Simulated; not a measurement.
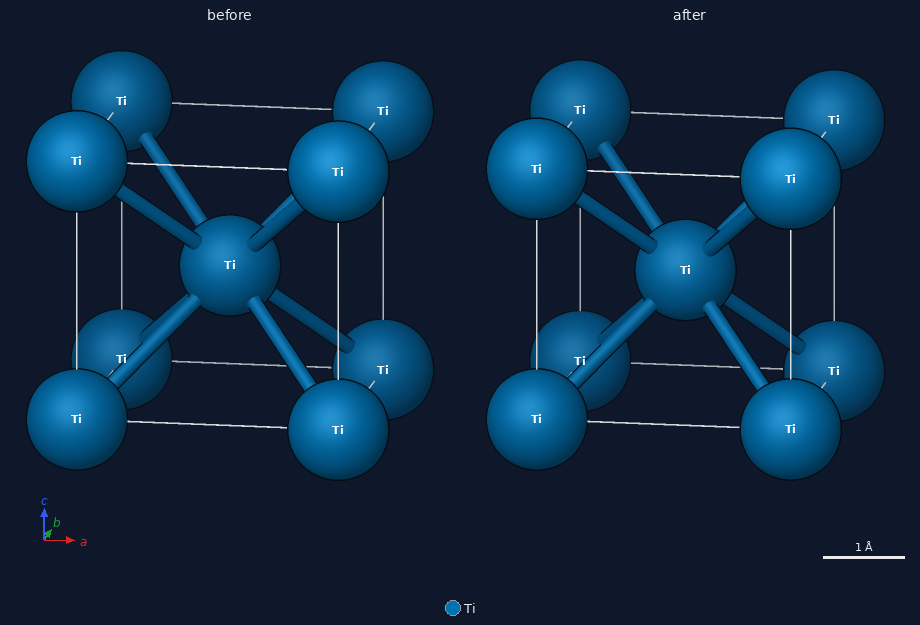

Left: a symmetric starting cell of Ti. Right: the same structure after one change, at the same scale. The picture is a ball-and-stick view of the conventional cell (2 times the calculation's cell), seen from a free direction. Lengths and directions refer to the drawn axes.

Method: DFT PBE, scalar-relativistic, plane waves, PAW. (plane-wave cutoff 420 eV; k-point mesh 18 × 18 × 18; occupations gaussian; smearing width 0.1 eV; no spin polarisation)

Q: Which change leads from the left to the right?

A: All lengths are scaled by −2.9 % (volume −8.5 %), the atoms keeping their fractional coordinates. No relaxation follows. The starting cell wasn't computed here and needn't be at equilibrium, so the pressure needn't be due to the change alone.

Q: How do the computed properties respond?

A: The pressure is 7.6 GPa (not all of it need come from the change, since the unchanged cell can be under pressure at this level too). All forces vanish by symmetry. Some distances before and after: Ti–Ti 2.842 → 2.760 Å. The space group stays Im-3m (No. 229).

The PBE single point behind this took 1.8 s on one thread (processor not recorded). The program was a development build.
